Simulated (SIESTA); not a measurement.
## Pt: 7 runs along one coordinate

System: Pt (Im-3m, 1 atom in the cell).
Method: Kohn-Sham DFT of a periodic cell, LDA, PseudoDojo 0.4 standard, converted to PSML, no spin polarisation (SIESTA 5.4.2).

The 7 runs differ only in the geometry, by an even scaling of the cell at fixed fractional positions. The structure derives from a Materials Project entry.

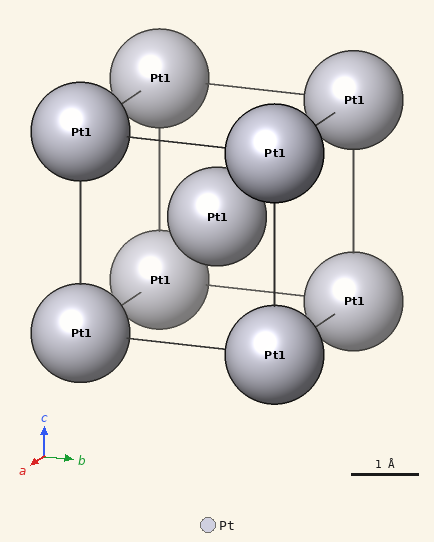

Figure 1. The structure of run 4 (spheres-only view of the cell 2 times as large as that of the calculation, set on its symmetry axes, seen slightly off an axis; atoms are numbered from 1 in the order of the input). An atom can appear more than once, as a periodic image.

## Input of run 4
```
SystemName                      Pt
SystemLabel                     Pt
NumberOfSpecies                 1
NumberOfAtoms                   1
%block ChemicalSpeciesLabel
  1  78 Pt
%endblock ChemicalSpeciesLabel

LatticeConstant                 1.0 Ang
%block LatticeVectors
    -1.5842200000     1.5842200000     1.5842200000
     1.5842200000    -1.5842200000     1.5842200000
     1.5842200000     1.5842200000    -1.5842200000
%endblock LatticeVectors
AtomicCoordinatesFormat         Fractional
%block AtomicCoordinatesAndAtomicSpecies
     0.0000000000     0.0000000000     0.0000000000  1  Pt
%endblock AtomicCoordinatesAndAtomicSpecies

%block kgrid.MonkhorstPack
   12   0   0  0.0
    0  12   0  0.0
    0   0  12  0.0
%endblock kgrid.MonkhorstPack
XC.Functional                   LDA
XC.Authors                      PW92
PAO.BasisSize                   DZP
PAO.EnergyShift                 0.003 Ry
Mesh.Cutoff                     800 Ry
OccupationFunction              FD
ElectronicTemperature           0.05 eV
MaxSCFIterations                120
SCF.MustConverge                false
SCF.Mixer.Method                Pulay
SCF.Mixer.Weight                0.25
SCF.Mixer.History               8
SCF.DM.Tolerance                5.0e-05
SCF.H.Tolerance                 1.0e-03 eV
WriteForces                     true
Charge.Mulliken                 end
%block PAO.Basis
  Pt 5
  n=5 0 2
    2.732 0.000
  n=6 0 2
    7.210 0.000
  n=5 1 2
    3.260 0.000
  n=6 1 1
    7.210
  n=5 2 2
    5.681 0.000
%endblock PAO.Basis
```

Command:
```bash
siesta Pt.fdf > Pt.out 2>&1
```

Run 3 differs from it as follows:
```diff
-    -1.5842200000     1.5842200000     1.5842200000
-     1.5842200000    -1.5842200000     1.5842200000
-     1.5842200000     1.5842200000    -1.5842200000
+    -1.5735873306     1.5735873306     1.5735873306
+     1.5735873306    -1.5735873306     1.5735873306
+     1.5735873306     1.5735873306    -1.5735873306
```

## Results, with one run withheld

```csv
run,volume per atom (Å³),"free energy per atom, from the lowest run given (meV)",pressure (GPa)
1,14.950,0.00,2.01
2,15.268,2.18,−4.07
3,15.586,?,?
4,15.904,38.89,−14.03
5,16.222,70.83,−18.07
6,16.540,110.25,−21.53
7,16.858,156.06,−24.56
```

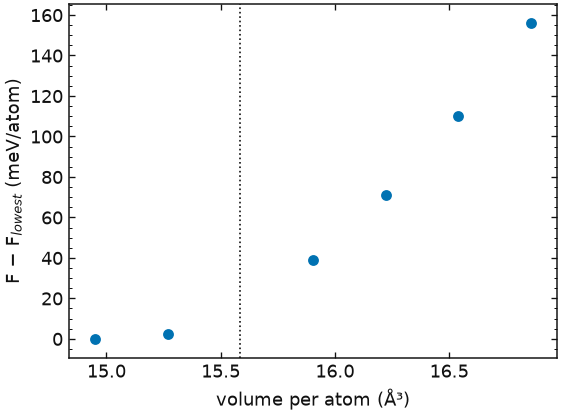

Figure 2. Free energy per atom of the runs given; the dotted line marks run 3.

What should run 3 give?

A cubic polynomial in V^(−2/3) (the Birch–Murnaghan form), fitted to the 6 runs given, misses them by at most 0.04 meV per atom. With x = V^(−2/3) − 0.15793 Å⁻², it reads F = 41.514 − 13608 x + 1.0666e+06 x² + 5.171e+06 x³ (meV per atom). At run 3 it gives 15.61 meV per atom, and the run itself gives 15.58. The slope of the fit gives a pressure −dF/dV of −9.38 GPa there, and the run prints −9.32 GPa. The two needn't agree exactly: the fit is approximate, and the printed stress carries an error of its own. The fit has its minimum at 15.052 Å³ per atom, where V d²F/dV² gives 296 GPa: the bulk modulus at this level, since symmetry fixes the shape and the positions.

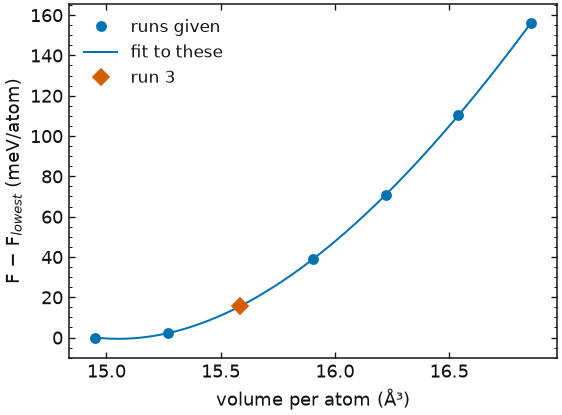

Figure 3. The fit and the withheld run.

## Some lines of the output (run 3)
```
[...]
outcell: Cell volume (Ang**3)        :     15.5859
stepf: Fermi-Dirac step function
siesta: Etot    =     -3554.498046
siesta: FreeEng =     -3554.504798
        iscf     Eharris(eV)        E_KS(eV)     FreeEng(eV)     dDmax    Ef(eV) dHmax(eV)
siesta: E_KS(eV) =            -3555.6167
siesta: E_KS - E_eggbox =     -3555.6167
siesta: Etot    =     -3555.616665
siesta: FreeEng =     -3555.622993
siesta:         Fermi =      -3.958032
siesta: Cell volume =         15.585924 Ang**3
    Orbital volume contribution        =           0.900449 eV
```

Notes: Points of doubt noted for this run: mulliken charges mean little with such far-reaching orbitals. Spin–orbit coupling is left out, which matters for Pt. With a small basis of atomic orbitals these values can differ much from converged plane-wave results.

Cost: 7 timed runs behind this (LDA single point) took 21 to 24 s of wall time each (median 23 s), on one thread of Arm Neoverse V2. Launch command of the longest: `siesta < Pt.fdf > Pt.out 2>&1`. The hosts were shared with other jobs.
